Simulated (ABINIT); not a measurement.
# Single-point calculation, with input and output: Ti$_{2}$O

- system: Ti$_{2}$O (P1, 3 atoms in the cell)
- method: Kohn-Sham DFT of a periodic cell, PBE, JTH PAW PBE v2.0, no spin polarisation (ABINIT 10.8.3)

The structure derives from an entry of the Crystallography Open Database.

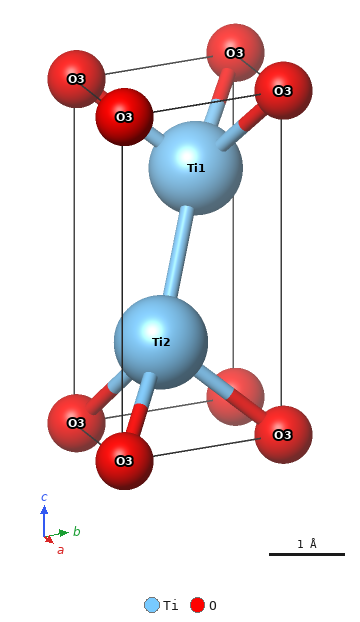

The structure as given in the input (ball-and-stick view of the cell of the calculation, seen slightly off an axis; atoms are numbered from 1 in the order of the input).

### Input file
```
# Pseudopotentials
pp_dirpath "./"
pseudos "Ti.GGA_PBE-JTH.xml, O.GGA_PBE-JTH.xml"

# Structure
acell 3*1.0
rprim
     5.5168664482     0.0000000000     0.0000000000
    -2.7584332241     4.7777464934     0.0000000000
     0.0000000000     0.0000000000     8.9062792254
ntypat 2
znucl 22 8
natom 3
typat 1 1 2
xcart
     0.0619902698     3.1614778544     6.4939689658
     2.7609020219     1.6399375951     2.5267470414
     0.0387394362     0.0538547585     0.0109101921
chkprim 0
chksymtnons 0
tolsym 1.0e-6

# Plane-wave basis
ecut 625.861884 eV
pawecutdg 45.0

# k points
kptopt 1
ngkpt 10 10 6
nshiftk 1
shiftk 0.0 0.0 0.0

# Exchange and correlation
ixc 11

# Bands and occupations
nband 19
occopt 3
tsmear 0.05 eV

# SCF cycle
nstep 100
tolvrs 1.0e-9

# Output
iomode 3
prtwf 0
prteig 0
prtebands 0
enunit 2
prtden 1
prtvha 1
prtvclmb 1
prtpot 1
```

Launched with:
```bash
abinit run.abi > log 2>&1
```

### Output
```
.Version 10.8.3 of ABINIT
 Symmetries : space group P1 (#  1); Bravais aP (primitive triclinic)
================================================================================
 Values of the parameters that define the memory need of the present run
     intxc =       0    ionmov =       0      iscf =      17    lmnmax =      18
     lnmax =       6     mgfft =      40  mpssoang =       3    mqgrid =    3001
     natom =       3  nloc_mem =       2    nspden =       1   nspinor =       1
    nsppol =       1      nsym =       1    n1xccc =       1    ntypat =       2
    occopt =       3   xclevel =       2
       mpw =        1260          nfft =       23040          nkpt =         304
 PAW method is used; the additional fine FFT grid is defined by:
   mgfftf=        54    nfftf =     69984
================================================================================
================================================================================

--------------------------------------------------------------------------------
------------- Echo of variables that govern the present computation ------------
--------------------------------------------------------------------------------
 -outvars: echo values of preprocessed input variables --------
            acell      1.0000000000E+00  1.0000000000E+00  1.0000000000E+00 Bohr
              amu      4.78800000E+01  1.59994000E+01
          chkprim           0
      chksymtnons           0
             ecut      2.30000000E+01 Hartree
           enunit           2
                       outvar_i_n : Printing only first  50 k-points.
              ixc          11
                       outvar_i_n : Printing only first  50 k-points.
         kptrlatt       10    0    0      0   10    0      0    0    6
          kptrlen      5.34376754E+01
            natom           3
            nband          19
            ngfft          24      24      40
          ngfftdg          36      36      54
             nkpt         304
            nstep         100
             nsym           1
           ntypat           2
                       prtocc : prtvol=0, do not print more k-points.
           occopt           3
        pawecutdg      4.50000000E+01 Hartree
         pawxcdev           0
        prtebands           0
           prteig           0
           prtpot           1
         prtvclmb           1
           prtvha           1
            prtwf           0
            rprim      5.5168664482E+00  0.0000000000E+00  0.0000000000E+00
                      -2.7584332241E+00  4.7777464934E+00  0.0000000000E+00
                       0.0000000000E+00  0.0000000000E+00  8.9062792254E+00
          spgroup           1
           tolsym      1.00000000E-06
           tolvrs      1.00000000E-09
           tsmear      1.83746611E-03 Hartree
            typat      1  1  2
           useylm           1
                       outvars : Printing only first  50 k-points.
           xangst      3.2803838054E-02  1.6729820322E+00  3.4364603827E+00
                       1.4610064305E+00  8.6781760204E-01  1.3370969511E+00
                       2.0500026786E-02  2.8498710878E-02  5.7734250220E-03
            xcart      6.1990269800E-02  3.1614778544E+00  6.4939689658E+00
                       2.7609020219E+00  1.6399375951E+00  2.5267470414E+00
                       3.8739436200E-02  5.3854758500E-02  1.0910192100E-02
             xred      3.4209099999E-01  6.6170900000E-01  7.2914500000E-01
                       6.7207000001E-01  3.4324499999E-01  2.8370400000E-01
                       1.2658000003E-02  1.1272000006E-02  1.2250000055E-03
            znucl       22.00000    8.00000

================================================================================

 chkinp: Checking input parameters for consistency.

================================================================================
== DATASET  1 ==================================================================

--- !DatasetInfo
iteration_state: {dtset: 1, }
dimensions: {natom: 3, nkpt: 304, mband: 19, nsppol: 1, nspinor: 1, nspden: 1, mpw: 1260, }
cutoff_energies: {ecut:  23.0, pawecutdg:  45.0, }
electrons: {nelect:   3.00000000E+01, charge:   0.00000000E+00, occopt:   3.00000000E+00, tsmear:   1.83746611E-03, }
meta: {optdriver: 0, ionmov: 0, optcell: 0, iscf: 17, paral_kgb: 0, }
...

 Exchange-correlation functional for the present dataset will be:
  GGA: Perdew-Burke-Ernzerhof functional - ixc=11
  J.P.Perdew, K.Burke, M.Ernzerhof, PRL 77, 3865 (1996)

 Real(R)+Recip(G) space primitive vectors, cartesian coordinates (Bohr,Bohr^-1):
 R(1)=  5.5168664  0.0000000  0.0000000  G(1)=  0.1812623  0.1046518  0.0000000
 R(2)= -2.7584332  4.7777465  0.0000000  G(2)=  0.0000000  0.2093037  0.0000000
 R(3)=  0.0000000  0.0000000  8.9062792  G(3)=  0.0000000  0.0000000  0.1122803
 Unit cell volume ucvol=  2.3475339E+02 bohr^3
 Angles (23,13,12)=  9.00000000E+01  9.00000000E+01  1.20000000E+02 degrees

 Coarse grid specifications (used for wave-functions):

 getcut: wavevector=  0.0000  0.0000  0.0000  ngfft=  24  24  40
         ecut(hartree)=     23.000   => boxcut(ratio)=   2.01507

 Fine grid specifications (used for densities):

 getcut: wavevector=  0.0000  0.0000  0.0000  ngfft=  36  36  54
         ecut(hartree)=     45.000   => boxcut(ratio)=   2.00783

--- Pseudopotential description ------------------------------------------------
- pspini: atom type   1  psp file is ./Ti.GGA_PBE-JTH.xml
 Pseudopotential format is: paw10
 basis_size (lnmax)=  6 (lmn_size= 18), orbitals=   0   0   1   1   2   2
 Spheres core radius: rc_sph= 2.30802695
 Shapefunction is BESSEL type: shapef(r,l)=aa(1,l)*jl(q(1,l)*r)+aa(2,l)*jl(q(2,l)*r)
 Radius for shape functions =  2.01037111
 Compensation charge density is not taken into account in XC energy/potential

- pspini: atom type   2  psp file is ./O.GGA_PBE-JTH.xml
 Pseudopotential format is: paw10
 basis_size (lnmax)=  4 (lmn_size=  8), orbitals=   0   0   1   1
 Spheres core radius: rc_sph= 1.41465230
 Shapefunction is SIN type: shapef(r)=[sin(pi*r/rshp)/(pi*r/rshp)]**2
 Radius for shape functions =  1.20231231
 Compensation charge density is not taken into account in XC energy/potential

   1.66748892E+03                                ecore*ucvol(ha*bohr**3)
--------------------------------------------------------------------------------

================================================================================

--- !BeginCycle
iteration_state: {dtset: 1, }
solver: {iscf: 17, nstep: 100, nline: 4, wfoptalg: 10, }
tolerances: {tolvrs: 1.00E-09, }
...

     iter   Etot(hartree)      deltaE(h)  residm     nres2
 ETOT  1  -129.95672567800    -1.300E+02 1.352E+01 6.478E+00
 ETOT  2  -133.80274897672    -3.846E+00 3.466E-01 8.997E+01
 ETOT  3  -133.70805712511     9.469E-02 9.901E-02 5.229E+01
 ETOT  4  -133.61176803346     9.629E-02 8.973E-02 1.740E+01
 ETOT  5  -133.56600012920     4.577E-02 6.657E-02 1.247E+00
 ETOT  6  -133.56709299360    -1.093E-03 2.248E-02 4.057E-01
 ETOT  7  -133.56649090438     6.021E-04 8.287E-03 5.139E-03
 ETOT  8  -133.56654304891    -5.214E-05 1.133E-02 3.865E-03
 ETOT  9  -133.56653678571     6.263E-06 4.928E-03 1.341E-04
 ETOT 10  -133.56653721199    -4.263E-07 3.502E-03 1.501E-05
 ETOT 11  -133.56653723802    -2.603E-08 3.267E-03 7.207E-06
 ETOT 12  -133.56653723156     6.458E-09 3.334E-03 2.973E-07
 ETOT 13  -133.56653723227    -7.173E-10 1.477E-03 1.206E-07
 ETOT 14  -133.56653723224     3.962E-11 2.156E-03 1.082E-08
 ETOT 15  -133.56653723225    -1.532E-11 1.663E-03 5.816E-10

 At SCF step   15       nres2   =  5.82E-10 < tolvrs=  1.00E-09 =>converged.

 Cartesian components of stress tensor (hartree/bohr^3)
  sigma(1 1)= -3.63839149E-04  sigma(3 2)=  1.09509103E-05
  sigma(2 2)= -3.50039160E-04  sigma(3 1)= -3.30053398E-06
  sigma(3 3)= -5.38878263E-04  sigma(2 1)=  1.04167096E-05

--- !ResultsGS
iteration_state: {dtset: 1, }
comment   : Summary of ground state results
lattice_vectors:
- [  5.5168664,   0.0000000,   0.0000000, ]
- [ -2.7584332,   4.7777465,   0.0000000, ]
- [  0.0000000,   0.0000000,   8.9062792, ]
lattice_lengths: [   5.51687,    5.51687,    8.90628, ]
lattice_angles: [ 90.000,  90.000, 120.000, ] # degrees, (23, 13, 12)
lattice_volume:   2.3475339E+02
convergence: {deltae: -1.532E-11, res2:  5.816E-10, residm:  1.663E-03, diffor: null, }
etotal    :  -1.33566537E+02
entropy   :   0.00000000E+00
fermie    :   3.64427327E-01
cartesian_stress_tensor: # hartree/bohr^3
- [ -3.63839149E-04,   1.04167096E-05,  -3.30053398E-06, ]
- [  1.04167096E-05,  -3.50039160E-04,   1.09509103E-05, ]
- [ -3.30053398E-06,   1.09509103E-05,  -5.38878263E-04, ]
pressure_GPa:   1.2286E+01
xred      :
- [  3.4209E-01,   6.6171E-01,   7.2914E-01, Ti]
- [  6.7207E-01,   3.4324E-01,   2.8370E-01, Ti]
- [  1.2658E-02,   1.1272E-02,   1.2250E-03,  O]
cartesian_forces: # hartree/bohr
- [ -1.53154232E-03,   4.15905628E-03,   1.52086584E-02, ]
- [  2.12285756E-03,  -8.24849687E-05,  -2.17451202E-02, ]
- [ -5.91315240E-04,  -4.07657131E-03,   6.53646181E-03, ]
force_length_stats: {min:   7.72615172E-03, max:   2.18486517E-02, mean:   1.51386998E-02, }
...

 Integrated electronic density in atomic spheres:
 ------------------------------------------------
 Atom  Sphere_radius  Integrated_density
    1        2.30803         10.31580155
    2        2.30803         10.29792098
    3        1.41465          4.59264849

================================================================================

 ----iterations are completed or convergence reached----

 Mean square residual over all n,k,spin=   35.662E-07; max=  16.630E-04
 reduced coordinates (array xred) for    3 atoms
       0.342090999992      0.661709000000      0.729145000000
       0.672070000009      0.343244999994      0.283704000004
       0.012658000003      0.011272000006      0.001225000005
 rms dE/dt=  8.1922E-02; max dE/dt=  1.9399E-01; dE/dt below (all hartree)
    1       0.008472670770     -0.024080904610     -0.135125854744
    2      -0.011688165264      0.006264522249      0.193994815205
    3       0.003285563564      0.017860389867     -0.057888850873

 cartesian coordinates (angstrom) at end:
    1      0.03280383805363     1.67298203218802     3.43646038268135
    2      1.46100643053433     0.86781760204125     1.33709695111836
    3      0.02050002678636     0.02849871087755     0.00577342502198

 cartesian forces (hartree/bohr) at end:
    1     -0.00153154231537     0.00415905628298     0.01520865835354
    2      0.00212285755530    -0.00008248496871    -0.02174512016839
    3     -0.00059131523993    -0.00407657131426     0.00653646181486
 frms,max,avg= 9.3571343E-03 2.1745120E-02  -4.234E-06 -5.515E-06 -3.668E-05 h/b

 cartesian forces (eV/Angstrom) at end:
    1     -0.07875507233717     0.21386727296617     0.78206065661028
    2      0.10916172452516    -0.00424154762986    -1.11817903733817
    3     -0.03040665218799    -0.20962572533631     0.33611838072789
 frms,max,avg= 4.8116319E-01 1.1181790E+00  -2.177E-04 -2.836E-04 -1.886E-03 e/A
 length scales=  1.000000000000  1.000000000000  1.000000000000 bohr
              =  0.529177210544  0.529177210544  0.529177210544 angstroms
 Fermi (or HOMO) energy (hartree) =   0.36443   Average Vxc (hartree)=  -0.44180
 Eigenvalues (hartree) for nkpt= 304  k points:
 kpt#   1, nband= 19, wtk=  0.00167, kpt=  0.0000  0.0000  0.0000 (reduced coord)
  -1.73463   -1.72810   -0.87981   -0.85150   -0.85104   -0.84736   -0.84709   -0.84640
  -0.41119    0.08403    0.14978    0.15183    0.22811    0.34953    0.37613    0.38213
   0.38421    0.39878    0.40246
      occupation numbers for kpt#   1
   2.00000    2.00000    2.00000    2.00000    2.00000    2.00000    2.00000    2.00000
   2.00000    2.00000    2.00000    2.00000    2.00000    1.99940    0.00341    0.00013
   0.00004    0.00000    0.00000
 prteigrs : prtvol=0 or 1, do not print more k-points.

 Fermi (or HOMO) energy (eV) =   9.91657   Average Vxc (eV)= -12.02210
 Eigenvalues (   eV  ) for nkpt= 304  k points:
 kpt#   1, nband= 19, wtk=  0.00167, kpt=  0.0000  0.0000  0.0000 (reduced coord)
 -47.20159  -47.02400  -23.94094  -23.17038  -23.15790  -23.05792  -23.05057  -23.03169
 -11.18914    2.28654    4.07577    4.13139    6.20729    9.51125   10.23513   10.39825
  10.45482   10.85149   10.95144
 prteigrs : prtvol=0 or 1, do not print more k-points.

--- !EnergyTerms
iteration_state     : {dtset: 1, }
comment             : Components of total free energy in Hartree
kinetic             :  2.32804801027128E+01
hartree             :  2.35777978711694E+01
xc                  : -9.53506806213742E+00
Ewald energy        : -1.04600695899370E+02
psp_core            :  7.10315150362345E+00
local_psp           : -7.41191384484757E+01
PAW spherical_terms :  7.27204728486557E-01
internal            : -1.33566268203991E+02
'-kT*entropy'       : -2.72353521083824E-04
total_energy        : -1.33566540557512E+02
total_energy_eV     : -3.63453072464996E+03
...

--- !EnergyTermsDC
iteration_state     : {dtset: 1, }
comment             : '"Double-counting" decomposition of free energy'
band_energy         : -1.55040017022244E+01
Ewald energy        : -1.04600695899370E+02
psp_core            :  7.10315150362345E+00
xc_dc               : -2.19032758905332E+01
PAW spherical_terms :  1.33855710977508E+00
internal            : -1.33566264878730E+02
'-kT*entropy'       : -2.72353521083824E-04
total_energy_dc     : -1.33566537232251E+02
total_energy_dc_eV  : -3.63453063416498E+03
...

--- !EnergyTermsWithPAWCore
iteration_state     : {dtset: 1, }
comment             : 'Components of total free energy, including PAW core contributions'
Total energy        : -1.78299872132125E+03
Total energy DC     : -1.78299871799598E+03
Total energy (eV)   : -4.85178668819626E+04
Total energy DC (eV): -4.85178667914777E+04
...

 Cartesian components of stress tensor (hartree/bohr^3)
  sigma(1 1)= -3.63839149E-04  sigma(3 2)=  1.09509103E-05
  sigma(2 2)= -3.50039160E-04  sigma(3 1)= -3.30053398E-06
  sigma(3 3)= -5.38878263E-04  sigma(2 1)=  1.04167096E-05

-Cartesian components of stress tensor (GPa)         [Pressure=  1.2286E+01 GPa]
- sigma(1 1)= -1.07045173E+01  sigma(3 2)=  3.22186904E-01
- sigma(2 2)= -1.02985077E+01  sigma(3 1)= -9.71050623E-02
- sigma(3 3)= -1.58543459E+01  sigma(2 1)=  3.06470177E-01

== END DATASET(S) ==============================================================
================================================================================

 -outvars: echo values of variables after computation  --------
            acell      1.0000000000E+00  1.0000000000E+00  1.0000000000E+00 Bohr
           etotal     -1.3356653723E+02
            fcart     -1.5315423154E-03  4.1590562830E-03  1.5208658354E-02
                       2.1228575553E-03 -8.2484968714E-05 -2.1745120168E-02
                      -5.9131523993E-04 -4.0765713143E-03  6.5364618149E-03
            rprim      5.5168664482E+00  0.0000000000E+00  0.0000000000E+00
                      -2.7584332241E+00  4.7777464934E+00  0.0000000000E+00
                       0.0000000000E+00  0.0000000000E+00  8.9062792254E+00
           strten     -3.6383914887E-04 -3.5003916041E-04 -5.3887826282E-04
                       1.0950910300E-05 -3.3005339819E-06  1.0416709578E-05
           xangst      3.2803838054E-02  1.6729820322E+00  3.4364603827E+00
                       1.4610064305E+00  8.6781760204E-01  1.3370969511E+00
                       2.0500026786E-02  2.8498710878E-02  5.7734250220E-03
             xred      3.4209099999E-01  6.6170900000E-01  7.2914500000E-01
                       6.7207000001E-01  3.4324499999E-01  2.8370400000E-01
                       1.2658000003E-02  1.1272000006E-02  1.2250000055E-03
 Calculation completed.
```

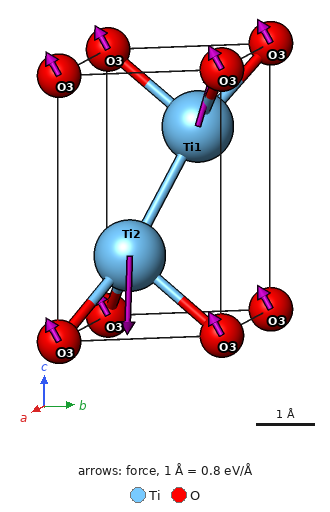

Forces on the atoms as pink arrows (ball-and-stick view of the cell of the calculation, seen slightly off an axis; atoms are numbered from 1 in the order of the input). The largest act on Ti2 (1.12 eV/Å); Ti1 (0.81 eV/Å); O3 (0.40 eV/Å). The geometry is not a stationary point of this energy.

### Key numbers

- outcome: converged
- space group (tolerance 0.01 Å): P1 (1)
- electrons treated: 30
- free energy: −3634.5306 eV
- Fermi energy: 9.917 eV
- gap on the k-point mesh: none (metallic)
- pressure: 12.29 GPa
- largest force (length of the vector): 1.124 eV/Å
- hardware: 1 thread of Arm Neoverse V1, 24 GiB of memory available, shared host
- wall time: 4.5 min
- peak memory: 0.33 GiB

The cell is under a pressure of 12.3 GPa at this level, so it is not at its volume of zero pressure.
